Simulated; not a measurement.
NaF

```yaml
crystal:
  lattice:
    - [2.26879, 2.26879, 0.00000]
    - [-2.26879, 2.26879, 0.00000]
    - [0.00000, 0.00000, 4.67241]
  atoms:
    - { symbol: Na, position: [0.00000, 0.00000, 0.00000] }
    - { symbol: Na, position: [0.50000, 0.50000, 0.50000] }
    - { symbol: F, position: [0.00000, 0.00000, 0.50000] }
    - { symbol: F, position: [0.50000, 0.50000, 0.00000] }
```

Space group I4/mmm; changed on purpose from its base cell (in-plane strain -0.02, out-of-plane length and atoms relaxed by PAW).

Level of theory: DFT, PBEsol, PAW with the program's default frozen-core files, scalar-relativistic; relaxation of cell and atoms.

In a PAW calculation such maps are meaningful between the atoms, not at the nuclei.

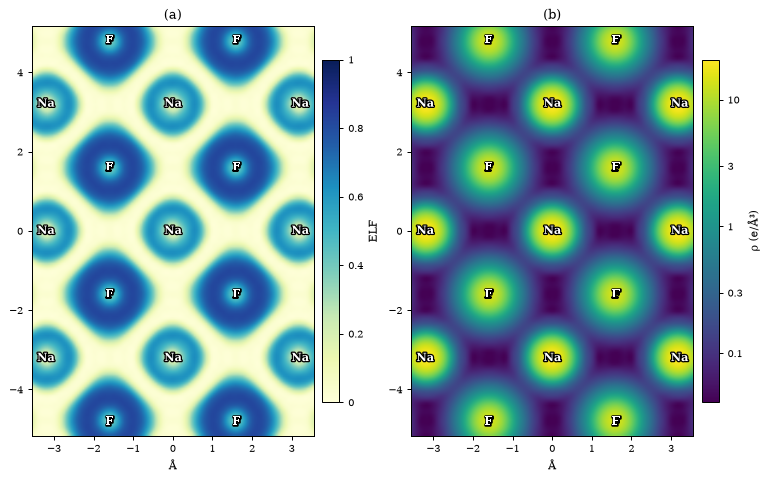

Figure 1. (a) electron localisation function; (b) valence pseudo-density on the (001) plane of the conventional cell.

Read the bonding off the picture.

Answer.
- The plane passes through Na and F nuclei.
- Na–F (2.27 Å): ρ is about 0.17 e/Å³ halfway; the ELF is about 0.05 at the midpoint; a closed-shell, largely ionic contact.
- Between the atoms the lowest density in this plane is 0.04 e/Å³.
- The features right at Na lie inside the PAW spheres, where the map follows smoothed inner orbitals and isn't to be read closely.

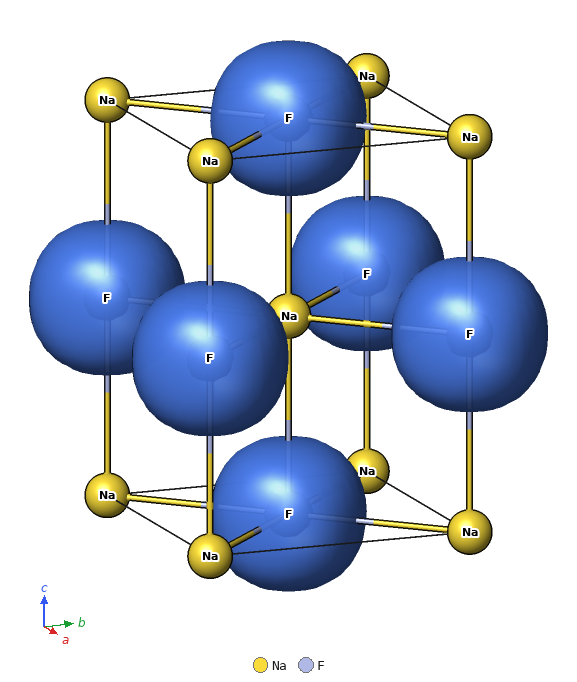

Figure 2. Isosurface of the electron localisation function at 0.65 (blue), seen slightly off an axis. Core shells and regions of very low density are left out. Sticks mark near contacts.

Describe the localisation domains.

Answer. At this value the surface marks out two regions wrapped around F (the valence shell of each), counted in one cell of 4 atoms. Any copies at cell faces, edges or corners count once. Profiles from the grid: Na–F (2.34 Å): the ELF is about 0.05 at the midpoint: a largely ionic contact.

Metal or insulator at this level of theory?

Answer. It is gapped, with a Kohn–Sham gap of 6.4 eV on the k-point mesh, an upper bound to the gap of this method.

Time and hardware: the PBEsol relaxation behind this (2 atoms in its input) took 2.9 s of wall time on one thread of Intel Xeon Platinum 8488C (Sapphire Rapids), with a peak memory of 0.35 GiB. Command: `dft run input.yaml --threads 1 --pin off --max-ram 3072MiB --backend cpu --events-out ev --progress --plain --runs-dir out`. The host was shared with other jobs. The program was a development build.
